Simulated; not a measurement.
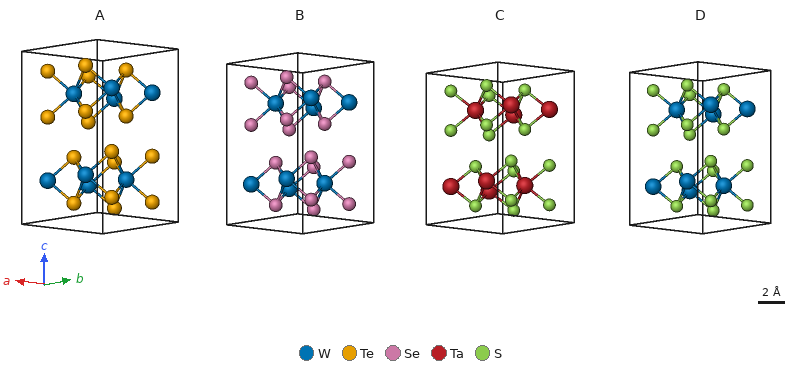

One structure type (space group P6_3/mmc for the parent) with different elements on its sites, each relaxed in cell and atoms to zero pressure (within 0.1 GPa). Style: ball-and-stick. Shown: the cell of the calculation, repeated to show the pattern, from a free direction.

Computed with DFT PBE+D3(BJ), scalar-relativistic, plane waves, PAW. Set-up: plane-wave cutoff 420 eV; occupations gaussian; no spin polarisation. The k-mesh is chosen for each cell (9×9×2, 12×12×4). Smearing widths differ between the runs.

**Give the formulas, and rank the crystals by volume per atom, smallest first.**

D = WS2 (17.4 Å³), C = TaS2 (18.9 Å³), B = WSe2 (19.8 Å³), A = Te2W (24.3 Å³).

**Which have a band gap?**

Te2W: 0.69 eV; WSe2: 0.87 eV; TaS2: metallic; WS2: 0.88 eV.

Run times: 4 of the runs behind this (PBE+D3(BJ) cell relaxation; inputs of 6 atoms) took 29 to 63 s of wall time each, on one thread of Arm Neoverse V2. The hosts were shared, so the times are rough. The program was a development build.
